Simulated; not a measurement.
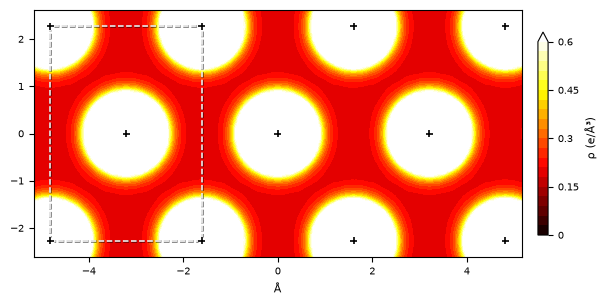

The valence electron density on a plane through atoms (crosses mark nuclei in the plane).

These are results of DFT PBEsol, scalar-relativistic, plane waves, PAW, not measurements.

Candidates:
A. BiTeBr, a = 4.26 Å, b = 4.26 Å, c = 6.55 Å, α = 90.00°, β = 90.00°, γ = 120.00°. Space group P3m1; a structure from a database of computed crystals, not necessarily the ambient phase.
B. Ti, a = 3.21 Å, b = 3.21 Å, c = 3.21 Å, α = 90.00°, β = 90.00°, γ = 90.00°. Space group Im-3m; computed without spin polarisation.

> Which system is this?

Candidate B: Ti on the (011) plane of the conventional cell, which holds Ti. Ti–Ti (2.78 Å): the density is about 0.2 e/Å³ at the midpoint.

Time and hardware: of two timed runs behind this (PBEsol cell relaxation), the shorter took 13 s of wall time and the longer 33 s, on one thread of Arm Neoverse V1 or Intel Xeon Platinum 8488C (Sapphire Rapids). Shared hosts; development build.
